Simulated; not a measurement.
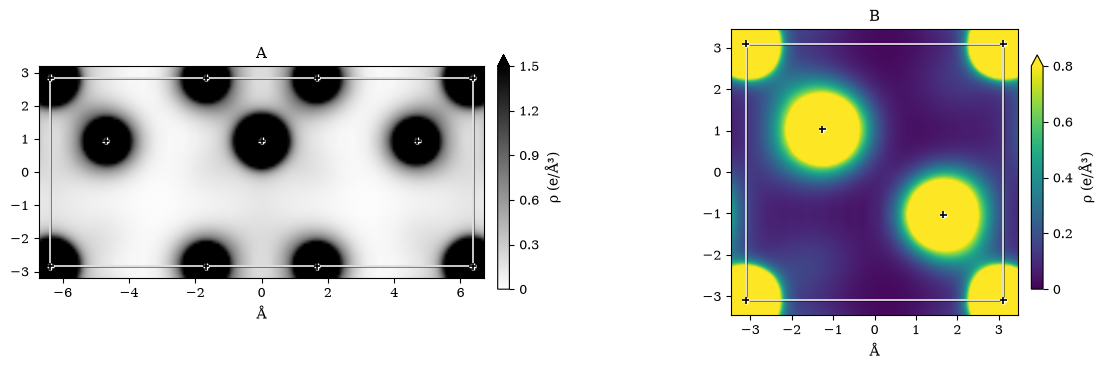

The valence pseudo-density of 2 systems, each on a plane through atoms (crosses mark nuclei in the plane).

Theory: DFT PBE+D3(BJ), scalar-relativistic, plane waves, PAW.

System 1: MoSe$_{2}$, the (110) plane of the conventional cell. Space group P6₃/mmc; a cell that goes back to a database of computed crystals (as listed there, or changed since), not necessarily the ambient phase; computed without spin polarisation.

```
Mo Se
1.0
     3.27708    0.00000    0.00000
    -1.63854    2.83803    0.00000
     0.00000    0.00000   12.73788
Mo Se
2 4
Direct
  0.66667 0.33333 0.25001
  0.33333 0.66667 0.74999
  0.33333 0.66667 0.38143
  0.66667 0.33333 0.88140
  0.33333 0.66667 0.11860
  0.66667 0.33333 0.61857
```

System 2: TiTeSe, the (110) plane of the conventional cell. Space group P3m1; a cell that goes back to a database of computed crystals (as listed there, or changed since), not necessarily the ambient phase; computed without spin polarisation.

Q: Which map belongs to which system?

A: Panel A is system 1, MoSe$_{2}$: the plane holds Mo and Se. Mo–Se (2.53 Å): the density is about 0.53 e/Å³ at the midpoint. Panel B is system 2, TiTeSe: the plane holds Ti, Te and Se. Ti–Se (2.52 Å): ρ at the midpoint is about 0.44 e/Å³.

Of two timed runs behind this (PBE+D3(BJ) cell relaxation; inputs of 3 to 6 atoms), the shorter needed 24 s of wall time and the longer 2.2 min, on 1 to 2 threads of Intel Xeon Platinum 8259CL (Skylake/Cascade Lake). The hosts were shared, so the times are rough. The program was a development build.
